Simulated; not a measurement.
System: CsCl-type NaCl, space group Pm-3m, 2 atoms in the cell. The cell is scaled uniformly. Level of theory: PBEsol, all-electron LAPW, no spin polarisation, no spin-orbit coupling, 8×8×8 k mesh.

At 12.05 Å³/atom the lowest conduction levels at the points plotted lie 6.55 eV (Γ) and 4.27 eV (M) above the valence top at M.

How does each level move from 11.81 Å³/atom to 12.40 Å³/atom?

Answer. Γ rises by 0.26 eV and M rises by 0.19 eV. Straight lines against ln V have slopes of +5.5 eV at Γ and +3.9 eV at M.

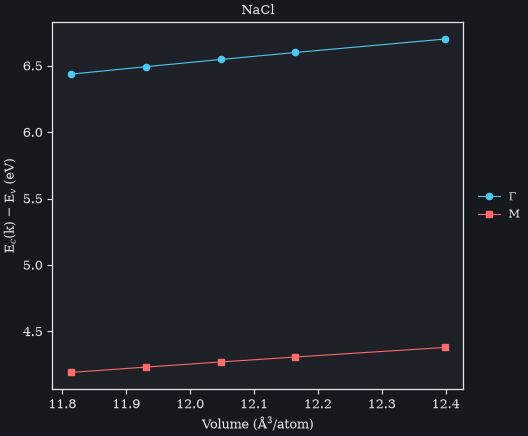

Lowest conduction level at Γ, counted from the valence-band top at M, and the lowest one over the whole k mesh, at M.

| volume | Γ (eV) | M (eV) | pressure (GPa) |
| --- | --- | --- | --- |
| 11.81 Å³/atom | 6.44 | 4.19 | 57.1 |
| 11.93 Å³/atom | 6.49 | 4.23 | 54.8 |
| 12.05 Å³/atom | 6.55 | 4.27 | 52.6 |
| 12.16 Å³/atom | 6.60 | 4.31 | 50.5 |
| 12.40 Å³/atom | 6.70 | 4.38 | 46.5 |

LDA, GGA and most meta-GGA functionals understate gaps. The usual form of NaCl is rocksalt.

Cost: 5 timed runs behind this (inputs of 2 atoms) took 2.4 to 5.7 s of wall time each (median 3.3 s), on one thread of Arm Neoverse V1 or Intel Xeon 6975P-C (Granite Rapids). The hosts were shared with other jobs. The program was a development build.
